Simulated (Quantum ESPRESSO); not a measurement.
# Energy of CdSe along an even scaling of the cell

System: CdSe (F-43m, 2 atoms in the cell).
Method: Kohn-Sham DFT of a periodic cell, PBE, SSSP 1.3 efficiency PBE, no spin polarisation (Quantum ESPRESSO 7.5).

The 7 runs differ only in the geometry, by an even scaling of the cell at fixed fractional positions. The structure derives from a Materials Project entry.

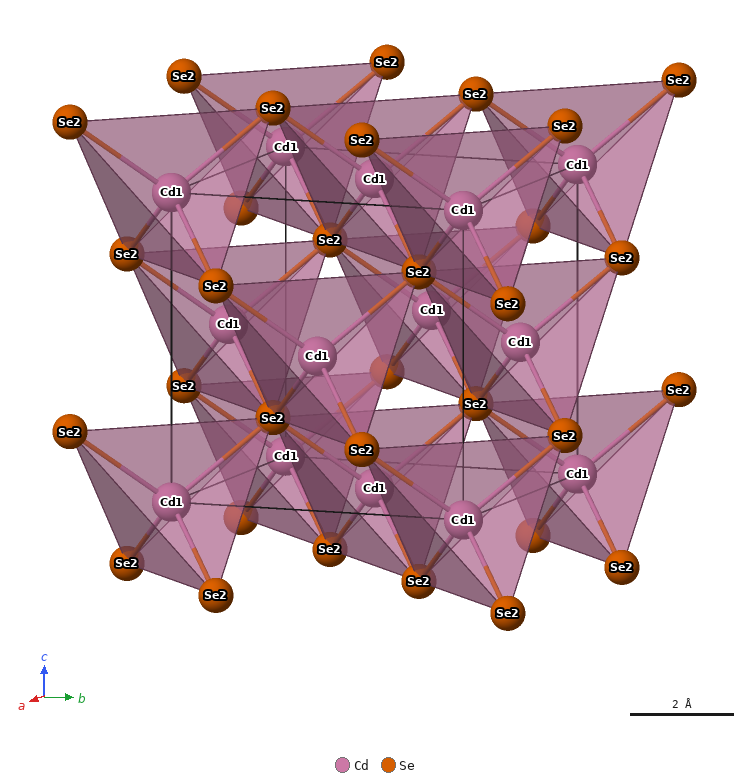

Figure 1. The structure of run 4 (polyhedral view of the cell 4 times as large as that of the calculation, set on its symmetry axes, seen slightly off an axis; polyhedra are completed across the faces of the cell; atoms are numbered from 1 in the order of the input).

**Input of run 4**
```
&CONTROL
  calculation = 'scf'
  prefix = 'pwscf'
  outdir = './tmp'
  pseudo_dir = './pseudo'
  tprnfor = .true.
  tstress = .true.
  disk_io = 'nowf'
/
&SYSTEM
  ibrav = 0
  nat = 2
  ntyp = 2
  ecutwfc = 60
  ecutrho = 480
  nbnd = 15
  occupations = 'smearing'
  smearing = 'fd'
  degauss = 0.00367493
/
&ELECTRONS
  conv_thr = 4d-10
  electron_maxstep = 120
  mixing_beta = 0.5
/
ATOMIC_SPECIES
Cd   112.4140 Cd.pbe-dn-rrkjus_psl.0.3.1.UPF
Se    78.9710 Se_pbe_v1.uspp.F.UPF
CELL_PARAMETERS angstrom
   0.0000000000    3.0702711986    3.0702711986
   3.0702711986    0.0000000000    3.0702711986
   3.0702711986    3.0702711986    0.0000000000
ATOMIC_POSITIONS crystal
Cd     0.0000000000    0.0000000000    0.0000000000
Se     0.2500000000    0.2500000000    0.2500000000
K_POINTS automatic
8 8 8 0 0 0
```

Command:
```bash
OMP_NUM_THREADS=1 pw.x -in pw.in > pw.out
```

Run 6 differs from it as follows:
```diff
-   0.0000000000    3.0702711986    3.0702711986
-   3.0702711986    0.0000000000    3.0702711986
-   3.0702711986    3.0702711986    0.0000000000
+   0.0000000000    3.1106741371    3.1106741371
+   3.1106741371    0.0000000000    3.1106741371
+   3.1106741371    3.1106741371    0.0000000000
```

**Results, with one run withheld**

| run | volume per atom (Å³) | free energy per atom, from the lowest run given (meV) | pressure (GPa) | gap on the mesh (eV) |
| --- | --- | --- | --- | --- |
| 1 | 27.206 | 36.45 | 4.95 | 0.65 |
| 2 | 27.784 | 20.86 | 3.59 | 0.61 |
| 3 | 28.363 | 9.91 | 2.38 | 0.57 |
| 4 | 28.942 | 3.10 | 1.30 | 0.53 |
| 5 | 29.521 | 0.00 | 0.33 | 0.49 |
| 6 | 30.100 | ? | ? | ? |
| 7 | 30.679 | 3.41 | −1.31 | 0.41 |

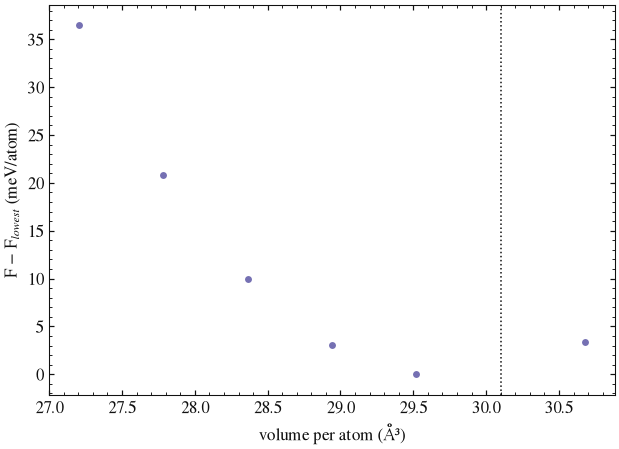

Figure 2. Free energy per atom of the runs given; the dotted line marks run 6.

What should run 6 give?

A cubic polynomial in V^(−2/3) (the Birch–Murnaghan form), fitted to the 6 runs given, misses them by at most 0.01 meV per atom. With x = V^(−2/3) − 0.10665 Å⁻², it reads F = 5.3379 + 4456.3 x + 8.9068e+05 x² + 3.1831e+06 x³ (meV per atom). At run 6 it gives 0.22 meV per atom, and the run itself gives 0.23. The slope of the fit gives a pressure −dF/dV of −0.49 GPa there, and the run prints −0.54 GPa. The two needn't agree exactly: the fit is approximate, and the printed stress carries an error of its own. The fit has its minimum at 29.767 Å³ per atom, where V d²F/dV² gives 44.9 GPa: the bulk modulus at this level, since symmetry fixes the shape and the positions. The gap on the mesh goes, without turning, from 0.65 eV in run 1 to 0.41 eV in run 7; run 6 has 0.45 eV. These are gaps of this functional on this mesh, which can miss the band edges; they aren't the measured gap.

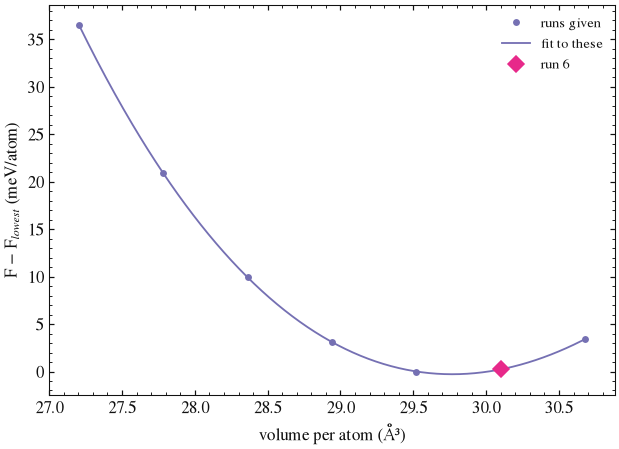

Figure 3. The fit and the withheld run.

**Some lines of the output (run 6)**
```
[...]
     number of k points=    29  Fermi-Dirac smearing, width (Ry)=  0.0037
     total energy              =    -165.92897575 Ry
     total energy              =    -165.94088034 Ry
     total energy              =    -165.94134170 Ry
     total energy              =    -165.94142473 Ry
     total energy              =    -165.94143938 Ry
     total energy              =    -165.94144531 Ry
     total energy              =    -165.94144590 Ry
     total energy              =    -165.94144599 Ry
     the Fermi energy is     4.6182 ev
!    total energy              =    -165.94144599 Ry
     The total energy is F=E-TS. E is the sum of the following terms:
     Computing stress (Cartesian axis) and pressure
          total   stress  (Ry/bohr**3)                   (kbar)     P=       -5.37
```

Timing: 7 timed runs behind this (PBE single point; inputs of 2 atoms) took 48 to 66 s of wall time each (median 62 s), on one thread of Intel Xeon Platinum 8259CL (Skylake/Cascade Lake). The hosts were shared with other jobs.
